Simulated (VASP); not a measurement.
**Band-structure calculation, with input and output: MoS$_{2}$**

System: MoS$_{2}$ (3 atoms in the cell).
Method: DFT, PBE, plane waves, PAW (VASP 6.6.1).

The structure derives from a Materials Project entry. The geometry comes from this level: r2scan-rvv10 (a point of a series of strains). It belongs to a series of runs on one base structure; here: uniaxial_z strain -0.7%.

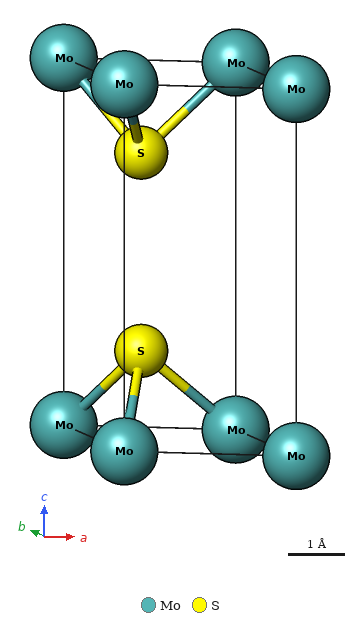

Fig. 1: The structure as given in the input (ball-and-stick view of the cell of the calculation, seen slightly off an axis). Near neighbours in the crystal (not all of them lie inside the picture): Mo has 6 S at 2.40 Å; S has 3 Mo at 2.40 Å.

Results in brief

- outcome: converged
- space group (tolerance 0.01 Å): P-6m2 (187)
- electrons treated: 26
- free energy: −21.8239 eV
- Fermi energy: 6.574 eV
- band gap: 1.25 eV
- pressure: 2.13 GPa
- largest force (length of the vector): 0.124 eV/Å
- hardware: 1 CPU thread, shared host
- wall time: 51 s
- peak memory: 0.24 GiB

INCAR
```
ENCUT = 520.000000
SIGMA = 0.020000
EDIFF = 1.00e-07
GGA = PE
PREC = Accurate
IBRION = -1
ISIF = 2
ISMEAR = -1
NBANDS = 20
NELM = 120
NSW = 0
LASPH = .TRUE.
LCHARG = .FALSE.
LWAVE = .FALSE.
LREAL = .FALSE.
```

KPOINTS
```
KPOINTS created by Atomic Simulation Environment
0
Gamma
12 12 4
0 0 0
```

KPOINTS_OPT
```
special points
6
Reciprocal
0.0000000000 0.0000000000 0.0000000000 1
0.5000000000 0.0000000000 0.0000000000 1
0.3333333333 0.3333333333 0.0000000000 1
0.0000000000 0.0000000000 0.5000000000 1
0.5000000000 0.0000000000 0.5000000000 1
0.3333333333 0.3333333333 0.5000000000 1
```

POSCAR
```
Mo S
 1.0000000000000000
     3.1709589632062558    0.0000000000000000    0.0000000000000000
    -1.5854794816031279    2.7461310164945827    0.0000000000000000
     0.0000000000000000    0.0000000000000000    6.7609815495000003
 Mo  S
   1   2
Cartesian
  0.0000000000000000 -0.0000000000000001  0.0000000000000000
 -0.0000000000000001  1.8307540109963885  1.5556130467440670
 -0.0000000000000001  1.8307540109963885  5.2053685027559347
```

Command:
```bash
mpirun -np 1 vasp_std
```

OSZICAR
```
N       E                     dE             d eps       ncg     rms          rms(c)
DAV:   1     0.185309360490E+03    0.18531E+03   -0.13258E+04  2304   0.121E+03
DAV:   2    -0.156788485413E+02   -0.20099E+03   -0.19537E+03  2764   0.313E+02
DAV:   3    -0.232177336103E+02   -0.75389E+01   -0.74670E+01  2824   0.571E+01
DAV:   4    -0.233120454053E+02   -0.94312E-01   -0.94248E-01  2780   0.673E+00
DAV:   5    -0.233137795145E+02   -0.17341E-02   -0.17340E-02  2940   0.874E-01    0.242E+01
DAV:   6    -0.222154006661E+02    0.10984E+01   -0.10725E+01  2440   0.197E+01    0.893E+00
DAV:   7    -0.219313247781E+02    0.28408E+00   -0.39683E+00  2356   0.114E+01    0.590E+00
DAV:   8    -0.218236343471E+02    0.10769E+00   -0.55159E-01  2588   0.457E+00    0.168E+00
DAV:   9    -0.218247946232E+02   -0.11603E-02   -0.23539E-02  2632   0.934E-01    0.629E-01
DAV:  10    -0.218237975573E+02    0.99707E-03   -0.91904E-03  2580   0.639E-01    0.118E-01
DAV:  11    -0.218238600499E+02   -0.62493E-04   -0.59581E-04  2636   0.169E-01    0.653E-02
DAV:  12    -0.218238617130E+02   -0.16632E-05   -0.71588E-05  2640   0.531E-02    0.232E-02
DAV:  13    -0.218238982293E+02   -0.36516E-04   -0.52595E-05  2456   0.383E-02    0.167E-02
DAV:  14    -0.218238994887E+02   -0.12594E-05   -0.32774E-06  3064   0.108E-02    0.732E-03
DAV:  15    -0.218239000394E+02   -0.55075E-06   -0.93218E-07  2480   0.608E-03    0.337E-03
DAV:  16    -0.218239000476E+02   -0.82205E-08   -0.21373E-07  2384   0.308E-03
   1 F= -.21823900E+02 E0= -.21823900E+02  d E =-.376763E-12
       N       E                     dE             ncg
DAV:   1     0.116675341294E+04   -0.49812E+04      248
DAV:   2     0.118611440899E+02   -0.11549E+04      300
DAV:   3    -0.287753289960E+02   -0.40636E+02      292
DAV:   4    -0.293196178353E+02   -0.54429E+00      292
DAV:   5    -0.293287661811E+02   -0.91483E-02      304
DAV:   6    -0.293289687212E+02   -0.20254E-03      300
DAV:   7    -0.293289751838E+02   -0.64626E-05      304
DAV:   8    -0.293289754569E+02   -0.27311E-06      252
DAV:   9    -0.293289754711E+02   -0.14133E-07      200
```

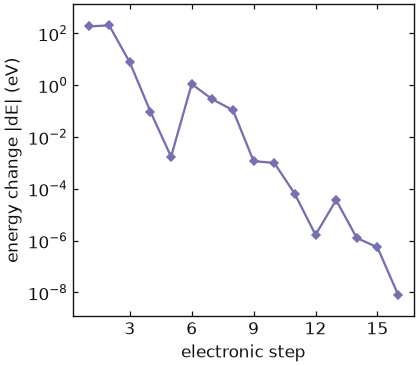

Fig. 2: Convergence of the self-consistent field: energy change |dE| against the electronic step. It takes 16 electronic steps. The density is held fixed in the first few steps, and dE rises again when its update begins.

Parts of OUTCAR
```
k-points           NKPTS =     57   k-points in BZ     NKDIM =     57   number of bands    NBANDS=     20

   NELECT =      26.0000    total number of electrons

   dimension x,y,z NGX =    24 NGY =   24 NGZ =   50
   dimension x,y,z NGXF=    48 NGYF=   48 NGZF=  100

  energy-cutoff  :      520.00
  volume of cell :       58.87
      direct lattice vectors                 reciprocal lattice vectors
     3.170958963  0.000000000  0.000000000     0.315362012  0.182074343  0.000000000
    -1.585479482  2.746131016  0.000000000     0.000000000  0.364148686  0.000000000
     0.000000000  0.000000000  6.760981550     0.000000000  0.000000000  0.147907518

 k-points in reciprocal lattice and weights: KPOINTS created by Atomic Simulation Env
   0.00000000  0.00000000  0.00000000       0.002
   0.08333333  0.00000000  0.00000000       0.010
   0.16666667  0.00000000  0.00000000       0.010
   0.25000000  0.00000000  0.00000000       0.010
   0.33333333  0.00000000  0.00000000       0.010
   0.41666667  0.00000000  0.00000000       0.010
   0.50000000  0.00000000  0.00000000       0.005
   0.08333333  0.08333333  0.00000000       0.010
   0.16666667  0.08333333  0.00000000       0.021
   0.25000000  0.08333333  0.00000000       0.021
   0.33333333  0.08333333  0.00000000       0.021
   0.41666667  0.08333333  0.00000000       0.021
   0.16666667  0.16666667  0.00000000       0.010
   0.25000000  0.16666667  0.00000000       0.021
   0.33333333  0.16666667  0.00000000       0.021
   0.41666667  0.16666667  0.00000000       0.010
   0.25000000  0.25000000  0.00000000       0.010
   0.33333333  0.25000000  0.00000000       0.021
   0.33333333  0.33333333  0.00000000       0.003
   0.00000000  0.00000000  0.25000000       0.003
   0.08333333  0.00000000  0.25000000       0.021
   0.16666667  0.00000000  0.25000000       0.021
   0.25000000  0.00000000  0.25000000       0.021
   0.33333333  0.00000000  0.25000000       0.021
   0.41666667  0.00000000  0.25000000       0.021
   0.50000000  0.00000000  0.25000000       0.010
   0.08333333  0.08333333  0.25000000       0.021
   0.16666667  0.08333333  0.25000000       0.042
   0.25000000  0.08333333  0.25000000       0.042
   0.33333333  0.08333333  0.25000000       0.042
   0.41666667  0.08333333  0.25000000       0.042
   0.16666667  0.16666667  0.25000000       0.021
   0.25000000  0.16666667  0.25000000       0.042
   0.33333333  0.16666667  0.25000000       0.042
   0.41666667  0.16666667  0.25000000       0.021
   0.25000000  0.25000000  0.25000000       0.021
   0.33333333  0.25000000  0.25000000       0.042
   0.33333333  0.33333333  0.25000000       0.007
   0.00000000  0.00000000  0.50000000       0.002
   0.08333333  0.00000000  0.50000000       0.010
   0.16666667  0.00000000  0.50000000       0.010
   0.25000000  0.00000000  0.50000000       0.010
   0.33333333  0.00000000  0.50000000       0.010
   0.41666667  0.00000000  0.50000000       0.010
   0.50000000  0.00000000  0.50000000       0.005
   0.08333333  0.08333333  0.50000000       0.010
   0.16666667  0.08333333  0.50000000       0.021
   0.25000000  0.08333333  0.50000000       0.021
   0.33333333  0.08333333  0.50000000       0.021
   0.41666667  0.08333333  0.50000000       0.021
   0.16666667  0.16666667  0.50000000       0.010
   0.25000000  0.16666667  0.50000000       0.021
   0.33333333  0.16666667  0.50000000       0.021
   0.41666667  0.16666667  0.50000000       0.010
   0.25000000  0.25000000  0.50000000       0.010
   0.33333333  0.25000000  0.50000000       0.021
   0.33333333  0.33333333  0.50000000       0.003

 E-fermi :   6.5735

 k-point     1 :       0.0000    0.0000    0.0000
  band No.  band energies     occupation
      1     -55.1524      2.00000
      2     -29.3046      2.00000
      3     -29.0861      2.00000
      4     -29.0861      2.00000
      5      -8.4898      2.00000
      6      -7.0461      2.00000
      7      -0.2275      2.00000
      8       3.0503      2.00000
      9       3.0503      2.00000
     10       4.1829      2.00000
     11       4.1829      2.00000
     12       4.5932      2.00000
     13       5.3297      2.00000
     14       8.5143      0.00000
     15       8.5143      0.00000
     16       8.7156      0.00000
     17       8.7156      0.00000
     18      11.7939      0.00000
     19      13.5618      0.00000
     20      14.9670      0.00000

 k-point     2 :       0.0833    0.0000    0.0000
  band No.  band energies     occupation
      1     -55.1498      2.00000
      2     -29.2994      2.00000
      3     -29.1127      2.00000
      4     -29.0921      2.00000
      5      -8.3856      2.00000
      6      -7.0055      2.00000
      7      -0.1093      2.00000
      8       2.8175      2.00000
      9       3.1588      2.00000
     10       3.6584      2.00000
     11       4.0179      2.00000
     12       4.9399      2.00000
     13       5.3151      2.00000
     14       8.3819      0.00000
     15       8.4140      0.00000
     16       8.5969      0.00000
     17       8.6994      0.00000
     18      12.2721      0.00000
     19      13.7149      0.00000
     20      15.4407      0.00000

 k-point     3 :       0.1667    0.0000    0.0000
  band No.  band energies     occupation
      1     -55.1426      2.00000
      2     -29.2851      2.00000
      3     -29.1849      2.00000
      4     -29.1086      2.00000
      5      -8.0891      2.00000
      6      -6.8902      2.00000
      7       0.1941      2.00000
      8       2.2766      2.00000
      9       2.9363      2.00000
     10       3.4609      2.00000
     11       3.6293      2.00000
     12       5.0265      2.00000
     13       5.1860      2.00000
     14       7.8248      0.00000
     15       8.3226      0.00000
     16       8.4629      0.00000
     17       9.1256      0.00000
     18      13.0996      0.00000
     19      14.2664      0.00000
     20      15.5809      0.00000

 k-point     4 :       0.2500    0.0000    0.0000
  band No.  band energies     occupation
      1     -55.1327      2.00000
      2     -29.2823      2.00000
      3     -29.2656      2.00000
      4     -29.1310      2.00000
      5      -7.6499      2.00000
      6      -6.7210      2.00000
      7       0.4627      2.00000
      8       1.7663      2.00000
      9       2.2168      2.00000
     10       3.1940      2.00000
     11       3.8834      2.00000
     12       4.7432      2.00000
     13       4.8454      2.00000
     14       7.6230      0.00000
     15       8.0543      0.00000
     16       8.8983      0.00000
     17       9.5708      0.00000
     18      13.3052      0.00000
     19      14.5502      0.00000
     20      15.1696      0.00000

 k-point     5 :       0.3333    0.0000    0.0000
  band No.  band energies     occupation
      1     -55.1228      2.00000
      2     -29.3782      2.00000
      3     -29.2459      2.00000
      4     -29.1533      2.00000
      5      -7.1561      2.00000
      6      -6.5352      2.00000
      7       0.3196      2.00000
      8       1.5725      2.00000
      9       1.5830      2.00000
     10       2.8278      2.00000
     11       4.3037      2.00000
     12       4.4132      2.00000
     13       4.6041      2.00000
     14       7.8282      0.00000
     15       7.9190      0.00000
     16       9.4345      0.00000
     17       9.8993      0.00000
     18      13.0553      0.00000
     19      13.4711      0.00000
     20      14.3793      0.00000

 [... the levels of 51 k-points are left out ...]

 k-point    57 :       0.3333    0.3333    0.5000
  band No.  band energies     occupation
      1     -55.1080      2.00000
      2     -29.3777      2.00000
      3     -29.3328      2.00000
      4     -29.2164      2.00000
      5      -6.2461      2.00000
      6      -6.2341      2.00000
      7       0.2040      2.00000
      8       1.1061      2.00000
      9       1.6301      2.00000
     10       2.3111      2.00000
     11       2.7229      2.00000
     12       3.1973      2.00000
     13       5.7054      2.00000
     14       7.3892      0.00000
     15       8.5430      0.00000
     16       9.5221      0.00000
     17      10.4800      0.00000
     18      13.5581      0.00000
     19      14.2688      0.00000
     20      14.4979      0.00000

  Total        0.6353496      0.6353496      1.0761616      0.0000000      0.0000000      0.0000000
  in kB       17.2902681     17.2902681     29.2864318      0.0000000      0.0000000      0.0000000
  external PRESSURE =      21.2889894 kB  Pullay stress =       0.0000000 kB

 POSITION                                       TOTAL-FORCE (eV/Angst)
 -----------------------------------------------------------------------------------
      0.00000      0.00000      0.00000        -0.000000      0.000000      0.000000
      0.00000      1.83075      1.55561         0.000000     -0.000000      0.124261
      0.00000      1.83075      5.20537         0.000000     -0.000000     -0.124261
 -----------------------------------------------------------------------------------
    total drift:                               -0.000000      0.000000     -0.000000

  FREE ENERGIE OF THE ION-ELECTRON SYSTEM (eV)
  ---------------------------------------------------
  free  energy   TOTEN  =       -21.8239000476 eV

  energy  without entropy=      -21.8239000476  energy(sigma->0) =      -21.82390005
```

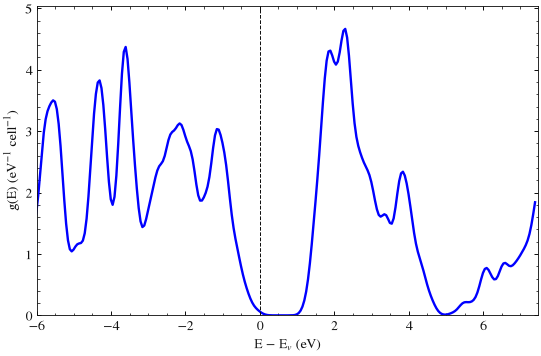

Fig. 3: Density of states (the curve is built from the levels of the k mesh with Gaussians 0.3 eV wide, which also blur the band edges), with energies from the valence-band top. There is a gap of 1.25 eV on the k-point mesh. Small ripples come from the finite k-point mesh.

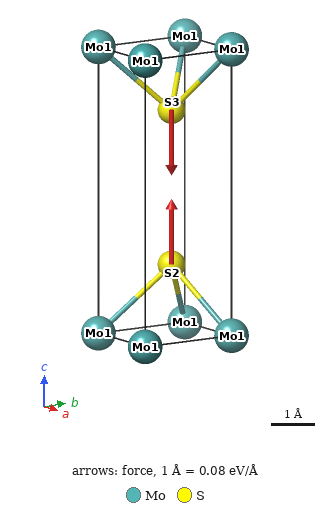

Fig. 4: Forces on the atoms as red arrows (ball-and-stick view of the cell of the calculation, seen slightly off an axis; atoms are numbered from 1 in the order of the input). The largest act on S2, S3 (0.12 eV/Å). The geometry is not a stationary point of this energy.

Hardware used: one MPI rank of Intel Xeon Platinum 8488C. The machine was shared with other jobs.
